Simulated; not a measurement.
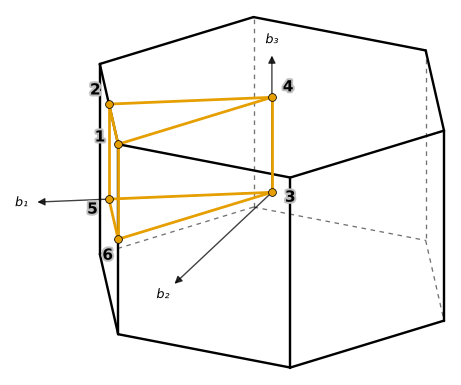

For AlAs, the end point of a relaxation with DFT, PBE, plane waves, PAW; the starting structure was generated, so it need not be a known form of this composition: the first Brillouin zone of a primitive hexagonal lattice (hP; extended symbol hP2) is drawn with its special points numbered. Geometry calculated from the standardised cell; symmetry tolerance 0.002 Å.

a = 4.254 Å, b = 4.254 Å, c = 5.743 Å, α = 90.00°, β = 90.00°, γ = 120.00°.

Labels and path follow the convention of Hinuma et al. (2017), as computed by seekpath; the arrows show the directions of the reciprocal primitive vectors b₁, b₂, b₃, in which coordinates are given.

Q: Give the label and coordinates of each numbered point.

A:
```
no.  label      coordinates
  1      H  (1/3, 1/3, 1/2)
  2      L    (1/2, 0, 1/2)
  3      Γ        (0, 0, 0)
  4      A      (0, 0, 1/2)
  5      M      (1/2, 0, 0)
  6      K    (1/3, 1/3, 0)
```

Cost: the PBE relaxation behind this (4 atoms in its input) took 44 s of wall time on 2 threads (processor not recorded). The command was `dft run input.yaml --threads 2 --pin off --max-ram 2211MiB --backend cpu --events-out ev --progress --plain --runs-dir out`. The program was a development build.
